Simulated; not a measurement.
## Geometry relaxation, with input and output: TaW11Se24 (charge +1) (part 2 of 3)

Continued. System: TaW11Se24 (defect cell, 36 atoms in the cell, total charge +1). Method: DFT PBE+D3(BJ), scalar-relativistic, plane waves, PAW, no spin polarisation; cutoff 420 eV, 2×2×2 k-mesh, Gaussian smearing of 0.01 eV. The structure derives from a Materials Project entry. It belongs to a series of runs on one base structure; here: Ta on a W site (a), charge +1, atoms relaxed at the host's cell.

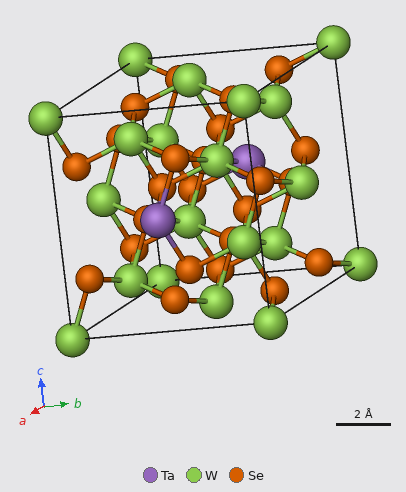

**Figure 1.** The geometry at step 3 of the log (ball-and-stick view of the cell of the calculation, seen slightly off an axis).

What the program printed, continued
```
SCF iter   1: F=—  HF=-255469.997114 eV  |F-HF|=—  |Δ(HF+E_count)|=         —  Δρ=2.95e-3  dr2=1.07e-1  ethr=1.99e-5  ⟨swp⟩=2.0  Hψ=3932  notcnv=0  defer=192
preconditioner: auto → LDOS  [metal: Δε(μ)=0.007 eV  Ē_g=8.633 eV  σ=0.010 eV  W_gap=0.37  n_scr=214 (ndim 8)  ℏωp=19.4 eV  f_vac=0.135  D(μ)=99.22/eV (n_scr^D=1456)  β→1.0]
SCF iter   2: F=—  HF=-255469.989569 eV  |F-HF|=—  |Δ(HF+E_count)|=   7.54e-3  Δρ=1.47e-3  dr2=2.80e-2  ethr=1.94e-5  ⟨swp⟩=3.0  Hψ=2232  notcnv=0  defer=192
SCF iter   3: F=—  HF=-255469.987782 eV  |F-HF|=—  |Δ(HF+E_count)|=   1.79e-3  Δρ=9.58e-4  dr2=3.07e-2  ethr=5.10e-6  ⟨swp⟩=2.5  Hψ=2234  notcnv=0  defer=192
SCF iter   4: F=—  HF=-255469.986615 eV  |F-HF|=—  |Δ(HF+E_count)|=   1.17e-3  Δρ=8.28e-4  dr2=2.05e-2  ethr=5.10e-6  ⟨swp⟩=1.0  Hψ=1128  notcnv=0  defer=192
SCF iter   5: F=—  HF=-255469.985711 eV  |F-HF|=—  |Δ(HF+E_count)|=   9.03e-4  Δρ=6.10e-4  dr2=1.06e-2  ethr=3.73e-6  ⟨swp⟩=1.0  Hψ=1128  notcnv=0  defer=192
SCF iter   6: F=—  HF=-255469.984845 eV  |F-HF|=—  |Δ(HF+E_count)|=   8.66e-4  Δρ=4.00e-4  dr2=3.77e-3  ethr=1.93e-6  ⟨swp⟩=2.0  Hψ=1331  notcnv=0  defer=192
SCF iter   7: F=—  HF=-255469.984723 eV  |F-HF|=—  |Δ(HF+E_count)|=   1.22e-4  Δρ=3.30e-4  dr2=2.31e-3  ethr=6.86e-7  ⟨swp⟩=2.0  Hψ=1233  notcnv=0  defer=192
SCF iter   8: F=—  HF=-255469.984634 eV  |F-HF|=—  |Δ(HF+E_count)|=   8.90e-5  Δρ=2.68e-4  dr2=1.46e-3  ethr=4.20e-7  ⟨swp⟩=1.8  Hψ=1135  notcnv=0  defer=192
SCF iter   9: F=—  HF=-255469.984531 eV  |F-HF|=—  |Δ(HF+E_count)|=   1.03e-4  Δρ=2.03e-4  dr2=7.86e-4  ethr=2.65e-7  ⟨swp⟩=2.0  Hψ=1298  notcnv=0  defer=192
SCF iter  10: F=—  HF=-255469.984484 eV  |F-HF|=—  |Δ(HF+E_count)|=   4.64e-5  Δρ=1.57e-4  dr2=4.37e-4  ethr=1.43e-7  ⟨swp⟩=2.0  Hψ=1267  notcnv=0  defer=192
SCF iter  11: F=—  HF=-255469.984465 eV  |F-HF|=—  |Δ(HF+E_count)|=   1.95e-5  Δρ=1.20e-4  dr2=2.58e-4  ethr=7.94e-8  ⟨swp⟩=2.0  Hψ=1188  notcnv=0  defer=192
SCF iter  12: F=—  HF=-255469.984442 eV  |F-HF|=—  |Δ(HF+E_count)|=   2.26e-5  Δρ=7.24e-5  dr2=1.02e-4  ethr=4.69e-8  ⟨swp⟩=2.0  Hψ=1363  notcnv=0  defer=192
SCF iter  13: F=—  HF=-255469.984431 eV  |F-HF|=—  |Δ(HF+E_count)|=   1.11e-5  Δρ=3.99e-5  dr2=3.00e-5  ethr=1.85e-8  ⟨swp⟩=2.0  Hψ=1462  notcnv=0  defer=192
SCF iter  14: F=—  HF=-255469.984431 eV  |F-HF|=—  |Δ(HF+E_count)|=   6.56e-8  Δρ=2.80e-5  dr2=1.98e-5  ethr=5.46e-9  ⟨swp⟩=2.0  Hψ=1789  notcnv=0  defer=192
SCF iter  15: F=-255469.984420 eV  HF=-255469.984431 eV  |F-HF|=1.10e-5  |Δ(HF+E_count)|=   3.97e-7  Δρ=2.15e-5  dr2=1.22e-5  ethr=2.64e-9  ⟨swp⟩=16.8  Hψ=13460  notcnv=0
SCF 2 converged in 15 iterations: F = -255469.984420 eV  dr2 = 1.22e-5
  greatest PAW one-centre occupation: 1.000 electrons in one spin orbital (limit 2), on the Se atom at site 32 (counted from 0), in its partial waves of l = 2
relax step   2: F+E_penalty+E_count = -255469.98441956 eV  Δ(F+E_penalty+E_count) = +2.824e-2 eV  max|allowed force component| = 5.766e-1 eV/Å  Δτ_max = 0.1120 Å  (15 SCF iters, dr2 threshold 1.45e-5 eV, rejected (line search))
SCF iter   1: F=—  HF=-255470.053689 eV  |F-HF|=—  |Δ(HF+E_count)|=         —  Δρ=1.94e-3  dr2=5.06e-2  ethr=7.90e-5  ⟨swp⟩=3.8  Hψ=2091  notcnv=0  defer=192
preconditioner: auto → LDOS  [insulator: Δε(μ)=0.014 eV  Ē_g=8.625 eV  σ=0.010 eV  W_gap=0.52  n_scr=214 (ndim 8)  ℏωp=19.4 eV  f_vac=0.133  D(μ)=81.49/eV (n_scr^D=1076)  ε∞_Penn≈6.1  β→1.0]
SCF iter   2: F=—  HF=-255470.050060 eV  |F-HF|=—  |Δ(HF+E_count)|=   3.63e-3  Δρ=9.95e-4  dr2=1.24e-2  ethr=9.21e-6  ⟨swp⟩=2.0  Hψ=1988  notcnv=0  defer=192
SCF iter   3: F=—  HF=-255470.049333 eV  |F-HF|=—  |Δ(HF+E_count)|=   7.27e-4  Δρ=6.47e-4  dr2=1.49e-2  ethr=2.25e-6  ⟨swp⟩=2.0  Hψ=2212  notcnv=0  defer=192
SCF iter   4: F=—  HF=-255470.048648 eV  |F-HF|=—  |Δ(HF+E_count)|=   6.85e-4  Δρ=5.46e-4  dr2=8.85e-3  ethr=2.25e-6  ⟨swp⟩=1.8  Hψ=1133  notcnv=0  defer=192
SCF iter   5: F=—  HF=-255470.048215 eV  |F-HF|=—  |Δ(HF+E_count)|=   4.32e-4  Δρ=3.63e-4  dr2=3.65e-3  ethr=1.61e-6  ⟨swp⟩=2.0  Hψ=1237  notcnv=0  defer=192
SCF iter   6: F=—  HF=-255470.047966 eV  |F-HF|=—  |Δ(HF+E_count)|=   2.49e-4  Δρ=2.34e-4  dr2=1.37e-3  ethr=6.63e-7  ⟨swp⟩=2.0  Hψ=1793  notcnv=0  defer=192
SCF iter   7: F=—  HF=-255470.047907 eV  |F-HF|=—  |Δ(HF+E_count)|=   5.86e-5  Δρ=1.92e-4  dr2=8.14e-4  ethr=2.48e-7  ⟨swp⟩=2.0  Hψ=1220  notcnv=0  defer=192
SCF iter   8: F=—  HF=-255470.047853 eV  |F-HF|=—  |Δ(HF+E_count)|=   5.42e-5  Δρ=1.53e-4  dr2=4.79e-4  ethr=1.48e-7  ⟨swp⟩=2.0  Hψ=1187  notcnv=0  defer=192
SCF iter   9: F=—  HF=-255470.047817 eV  |F-HF|=—  |Δ(HF+E_count)|=   3.60e-5  Δρ=1.11e-4  dr2=2.37e-4  ethr=8.71e-8  ⟨swp⟩=2.0  Hψ=1311  notcnv=0  defer=192
SCF iter  10: F=—  HF=-255470.047810 eV  |F-HF|=—  |Δ(HF+E_count)|=   7.22e-6  Δρ=8.27e-5  dr2=1.25e-4  ethr=4.31e-8  ⟨swp⟩=2.0  Hψ=1335  notcnv=0  defer=192
SCF iter  11: F=—  HF=-255470.047810 eV  |F-HF|=—  |Δ(HF+E_count)|=   1.30e-7  Δρ=5.94e-5  dr2=6.31e-5  ethr=2.28e-8  ⟨swp⟩=2.0  Hψ=1246  notcnv=0  defer=192
SCF iter  12: F=—  HF=-255470.047631 eV  |F-HF|=—  |Δ(HF+E_count)|=   1.79e-4  Δρ=3.30e-5  dr2=2.15e-5  ethr=1.15e-8  ⟨swp⟩=2.0  Hψ=1374  notcnv=0  defer=192
SCF iter  13: F=—  HF=-255470.047629 eV  |F-HF|=—  |Δ(HF+E_count)|=   2.68e-6  Δρ=1.62e-5  dr2=4.92e-6  ethr=3.90e-9  ⟨swp⟩=2.0  Hψ=1857  notcnv=0  defer=192
SCF iter  14: F=—  HF=-255470.047628 eV  |F-HF|=—  |Δ(HF+E_count)|=   1.38e-7  Δρ=1.13e-5  dr2=2.42e-6  ethr=8.94e-10  ⟨swp⟩=2.0  Hψ=1565  notcnv=0  defer=192
SCF iter  15: F=—  HF=-255470.047629 eV  |F-HF|=—  |Δ(HF+E_count)|=   1.08e-7  Δρ=7.80e-6  dr2=1.39e-6  ethr=4.39e-10  ⟨swp⟩=2.0  Hψ=1296  notcnv=0  defer=192
SCF iter  16: F=—  HF=-255470.047629 eV  |F-HF|=—  |Δ(HF+E_count)|=   2.37e-8  Δρ=5.21e-6  dr2=7.20e-7  ethr=2.53e-10  ⟨swp⟩=2.0  Hψ=1331  notcnv=0  defer=192
SCF iter  17: F=—  HF=-255470.047629 eV  |F-HF|=—  |Δ(HF+E_count)|=   6.94e-8  Δρ=3.73e-6  dr2=3.02e-7  ethr=1.31e-10  ⟨swp⟩=2.0  Hψ=1264  notcnv=0  defer=192
SCF iter  18: F=—  HF=-255470.047629 eV  |F-HF|=—  |Δ(HF+E_count)|=  5.53e-10  Δρ=2.75e-6  dr2=1.63e-7  ethr=5.50e-11  ⟨swp⟩=2.0  Hψ=1317  notcnv=0  defer=192
SCF iter  19: F=-255470.047628 eV  HF=-255470.047629 eV  |F-HF|=6.80e-8  |Δ(HF+E_count)|=   4.13e-9  Δρ=1.90e-6  dr2=8.07e-8  ethr=1.82e-11  ⟨swp⟩=15.0  Hψ=9591  notcnv=0
SCF 3 converged in 19 iterations: F = -255470.047628 eV  dr2 = 8.07e-8
  greatest PAW one-centre occupation: 1.000 electrons in one spin orbital (limit 2), on the Se atom at site 23 (counted from 0), in its partial waves of l = 2
relax step   3: F+E_penalty+E_count = -255470.04762845 eV  Δ(F+E_penalty+E_count) = -3.497e-2 eV  max|allowed force component| = 1.087e-2 eV/Å  Δτ_max = 0.0448 Å  (19 SCF iters, accepted)
SCF converged after 19 iterations
Free energy (F): -255470.047628 eV
Harris-Foulkes:  -255470.047629 eV  (|F-HF|=6.80e-8)
Internal energy: -255470.043201 eV  (E = F + TS)
E sigma→0 (E₀):  -255470.045415 eV
Entropy (-TS):   -0.004428 eV (-0.123 meV/atom)
Fermi energy:    11.292678 eV
--- Per-component energies (eV) ---
  E_band       = -10739.673483
  E_kinetic    = 8176.050194
  E_local      = -77116.848077  (includes V_loc(G=0)·N_el)
  E_nonlocal   = -14266.130670
  E_hartree    = 36952.312284
  E_xc         = -5660.104045
  E_vxc        = -5193.572628  (∫ρ·V_xc dr)
  E_paw        = -148460.450106  (= ΣΔE_a)
  E_vpaw       = 3756.216646  (= ΣTr[D̂ρ^β])
  E_aug_tail   = -0.014740  (compensation charges beyond the density's cutoff)
  E_ewald      = -55079.266707
  E_disp       = -15.591333  (pairwise vdW)
  E_smearing   = -0.004428  (= −TS)
  E_closure    = 0.000000  (closes the sum)
  E_deformation_potential = 17.641300  (in the stress; not in F)
  Σ components = -255470.047628   (vs F -255470.047628, Δ=0.00e0)
--- Forces (eV/Å), atoms counted from 1 ---
  atom   1  Ta    -0.00000237    -0.00017861     0.00066682
  atom   2  W     -0.00082306    -0.00423136    -0.00043584
  atom   3  W      0.00830395     0.00623361    -0.00177283
  atom   4  W     -0.00001235    -0.01086762    -0.00210320
  atom   5  W     -0.00777440     0.00457832    -0.00180975
  atom   6  W      0.00473362    -0.00390644    -0.00056936
  atom   7  W     -0.00818178     0.00508701     0.00306780
  atom   8  W      0.00150263     0.00511282    -0.00021643
  atom   9  W     -0.00038264    -0.00856490     0.00080152
  atom  10  W     -0.00540911    -0.00250527    -0.00037322
  atom  11  W      0.00839235     0.00479144     0.00387440
  atom  12  W     -0.00134281     0.00259204     0.00057482
  atom  13  Se     0.00201501    -0.00236009    -0.00214494
  atom  14  Se    -0.00095026    -0.00030326    -0.00247000
  atom  15  Se    -0.00092409     0.00021000    -0.00268423
  atom  16  Se    -0.00086777     0.00208112    -0.00252309
  atom  17  Se    -0.00160505     0.00078829    -0.00297060
  atom  18  Se     0.00095019    -0.00201538    -0.00234554
  atom  19  Se    -0.00026065    -0.00011703    -0.00415263
  atom  20  Se    -0.00112265     0.00144615    -0.00313445
  atom  21  Se     0.00068036    -0.00034058    -0.00285875
  atom  22  Se    -0.00049955     0.00026403    -0.00263869
  atom  23  Se     0.00256840     0.00377213     0.00203161
  atom  24  Se    -0.00031321     0.00124334    -0.00236078
  atom  25  Se     0.00018070    -0.00072570     0.00260094
  atom  26  Se     0.00065129     0.00074898     0.00344927
  atom  27  Se    -0.00019577     0.00047067     0.00291461
  atom  28  Se     0.00015756     0.00038678     0.00264990
  atom  29  Se     0.00209305     0.00056666     0.00279643
  atom  30  Se    -0.00081901     0.00151994     0.00345283
  atom  31  Se    -0.00094712     0.00072084     0.00308008
  atom  32  Se    -0.00012629    -0.00119998     0.00436628
  atom  33  Se    -0.00197041    -0.00434050     0.00274123
  atom  34  Se     0.00092218     0.00212312    -0.00494219
  atom  35  Se    -0.00067031    -0.00130271     0.00280001
  atom  36  Se     0.00206974    -0.00165575     0.00061478
  max |Σ_I F_I| component: 1.22e-4 eV/Å
--- Charged-cell corrections in eV (Makov–Payne, q = +1.000 e, ε = [14.191, 14.191, 5.302]) ---
  F (periodic)     = -255470.047628  (uncorrected; the corrections below are reported, never added to it)
  E_corr1          = +0.219022  (monopole, q²α_M/2ε̄L, of the cell on which ε is isotropic)
  F Makov-Payne    = -255469.828606  (F + E_corr1; no measured alignment; for a localised charge, not one spread in a band: unchecked)
  no potential alignment in this run, which stands beside a crystal: run the host's input off dft write-host-input, and read the two finished runs by dft place-levels (neither reads a slab, a wire or a sheet, whose cell leaves a vacuum)
--- Band table (eV) ---
  k-point 0: bands = ["-62.5881", "-62.5867", "-62.5863", "-62.5736", "-62.5726", "-62.5649", "-62.5649", "-62.5647", "-62.5623", "-62.5622", ... 120 levels left out ..., "-35.8816", "-35.8816", "-26.9730", "-26.9570", "-26.9569", "-26.9025", "-26.9023", "-26.8800", "-26.8799", "-26.8759", "-26.8683", "-26.8683", "-26.8651", "-26.8415", "-26.8415", "-26.8412", "-26.8385", "-26.8247", "-26.8246", "-26.8221", "-26.8157", "-26.8134", "-26.8132", "-26.8100", "-26.8099", "-26.8027", "-26.7884", "-26.7883", "-26.7835",
      "-26.7785", "-26.7675", "-26.7589", "-26.7588", "-26.7335", "-26.7334", "-22.8396", "-22.8394", "-22.8193", "-3.3787", "-2.3334", "-2.3256", "-2.3134", "-2.2250", "-2.2030", "-2.1442", "-2.1023", "-1.6548", "-1.6442", "-1.6427", "-1.5189", "-1.5075", "-1.4329", "-1.3577", "-1.3353", "-1.3328", "-1.1306", "-1.1289", "-1.1222", "-1.0526", "-0.9875", "-0.9458", "-0.8786", "5.0555", "5.0556", "5.0822", "5.1429", "5.9995", "6.0634", "6.1055",
      "6.1699", "6.2038", "6.2097", "6.2422", "6.2675", "6.2706", "6.2811", "6.6119", "6.6506", "6.6647", "6.8529", "6.8724", "6.8772", "6.9773", "7.0107", "7.0908", "7.1085", "7.1352", "7.2133", "7.2201", "7.2221", "7.4442", "7.5829", "7.5886", "7.6337", "7.8358", "7.8450", "7.8592", "7.9323", "8.0186", "8.0874", "8.0884", "8.1718", "8.2265", "8.3857", "8.4082", "8.4151", "8.4958", "8.5702", "8.6304",
      "8.7296", "9.0968", "9.1635", "9.1667", "9.1742", "9.1885", "9.2159", "9.4027", "9.4338", "9.4428", "9.4528", "9.5246", "9.5429", "9.5656", "9.8107", "9.8414", "9.8685", "10.3175", "10.3430", "10.4207", "10.4237", "10.4349", "10.5000", "10.5006", "10.5159", "10.5994", "10.6060", "10.6164", "10.6236", "10.6251", "10.6877", "10.6992", "10.8060", "10.8153", "11.3031", "11.4287", "11.5277", "12.8093", "12.8115", "12.8767",
      "13.1030", "13.2459", "13.3577", "13.4084", "13.4540", "13.8199", "13.8207", "13.8249", "13.8520", "13.8628", "13.8891", "13.8951", "13.9825", "14.0199", "14.0951", "14.1523", "14.1630", "14.1745", "14.2987", "14.3275", "14.3594", "14.3631", "14.3877", "14.4738", "14.5078", "14.5830", "14.5956", "14.6315", "14.6943", "14.8815", "15.0918", "15.1182", "15.1320", "15.3816", "15.5223", "15.5348", "15.6315", "15.8428", "15.8620", "15.8940",
      "15.9352", "15.9861", "15.9910", "16.0770", "16.0870", "16.2077", "16.4308", "16.5200", "16.6102", "16.9278", "17.5229"]
  k-point 1: bands = ["-62.5874", "-62.5873", "-62.5863", "-62.5732", "-62.5729", "-62.5658", "-62.5647", "-62.5638", "-62.5624", "-62.5618", ... 120 levels left out ..., "-35.8816", "-35.8816", "-26.9540", "-26.9428", "-26.9387", "-26.9340", "-26.9309", "-26.9250", "-26.8952", "-26.8608", "-26.8596", "-26.8543", "-26.8443", "-26.8435", "-26.8429", "-26.8315", "-26.8253", "-26.8242", "-26.8230", "-26.8201", "-26.8185", "-26.8139", "-26.8129", "-26.8075", "-26.8063", "-26.8010", "-26.7976", "-26.7874", "-26.7821",
      "-26.7808", "-26.7655", "-26.7594", "-26.7515", "-26.7483", "-26.7366", "-22.8396", "-22.8394", "-22.8193", "-3.1244", "-3.0072", "-2.5242", "-2.4798", "-2.0634", "-1.9087", "-1.7470", "-1.7156", "-1.7065", "-1.6684", "-1.6419", "-1.6179", "-1.3852", "-1.3681", "-1.3586", "-1.3295", "-1.2472", "-1.2447", "-1.2307", "-1.1464", "-1.1087", "-1.1000", "-1.0499", "-0.9666", "5.2896", "5.3846", "5.5253", "5.6347", "5.6450", "5.7484", "5.7567",
      "5.8317", "5.9305", "5.9903", "6.1026", "6.1436", "6.1577", "6.2676", "6.4802", "6.4961", "6.6238", "6.6595", "6.7967", "6.8278", "6.9284", "6.9509", "7.1295", "7.1844", "7.2128", "7.2960", "7.3151", "7.3966", "7.4251", "7.5506", "7.8079", "7.8298", "7.9865", "7.9958", "8.1023", "8.2082", "8.2675", "8.2805", "8.2904", "8.3066", "8.3108", "8.3265", "8.3611", "8.5025", "8.5844", "8.6568", "8.7893",
      "8.9653", "9.0066", "9.1537", "9.1622", "9.1980", "9.3418", "9.3920", "9.4944", "9.5096", "9.5297", "9.5583", "9.5876", "9.5960", "9.6399", "9.6597", "9.7034", "9.7400", "9.7754", "9.8028", "9.8693", "9.9177", "9.9359", "10.0030", "10.1742", "10.4839", "10.5388", "10.5761", "10.6152", "10.6664", "10.7499", "10.7968", "10.8811", "10.9433", "10.9832", "11.0727", "11.1969", "11.2902", "13.2717", "13.2994", "13.3428",
      "13.3896", "13.4637", "13.4931", "13.5242", "13.6581", "13.7052", "13.7827", "13.8258", "13.8462", "13.8681", "13.9003", "14.0091", "14.0125", "14.0637", "14.1432", "14.1552", "14.2172", "14.2443", "14.2730", "14.3232", "14.4031", "14.4368", "14.4757", "14.5129", "14.5393", "14.5608", "14.6353", "14.6968", "14.7662", "14.9153", "14.9165", "15.0054", "15.0648", "15.1330", "15.2137", "15.4080", "15.4884", "15.5242", "15.5677", "15.7216",
      "15.9095", "15.9564", "16.0559", "16.1403", "16.2962", "16.4376", "16.8924", "16.9549", "17.1519", "17.4767", "17.5327"]
```

The PBE+D3(BJ) relaxation behind this (36 atoms in its input) took 2.1 min (wall time) on 4 threads of Intel Xeon 6975P-C (Granite Rapids), with a peak memory of 4.7 GiB. The command was `dft run input.yaml --threads 4 --pin off --max-ram 10240MiB --backend cpu --events-out ev --progress --plain --runs-dir out`. The machine was shared, and the program was a development build.
